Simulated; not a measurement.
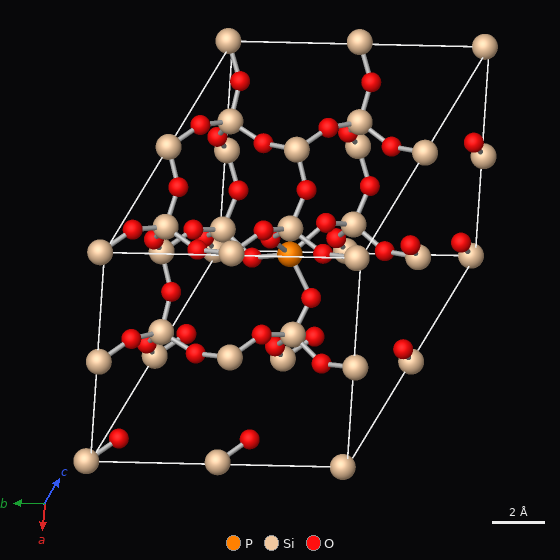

The figure gives a ball-and-stick picture of the atoms, viewed from a general direction. Atoms at the boundary of the supercell (the box) are drawn once for each face, edge or corner they touch. The host is SiO₂, in a cell of 48 sites, and the cell carries a charge of -1.

Question: What imperfection does the supercell contain?

Answer: Phosphorus on a silicon site (a substitutional impurity). It is bonded to four O in a distorted tetrahedral arrangement at about 1.9 Å.

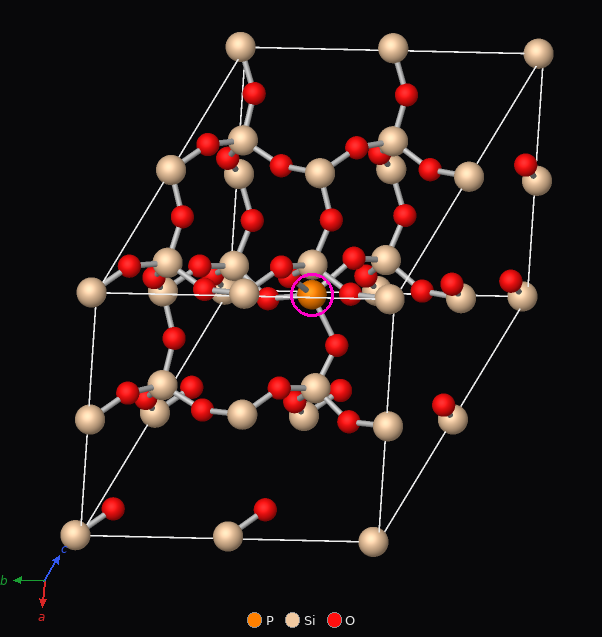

The same cell with a ring at the defect's site.

The atoms were relaxed in the host's cell with DFT PBE, scalar-relativistic, plane waves, PAW.

Run time: the PBE relaxation behind this (48 atoms in its input) needed 4.3 min on 4 threads of Arm Neoverse V1, with a peak memory of 2.7 GiB. The machine was shared, and the program was a development build.
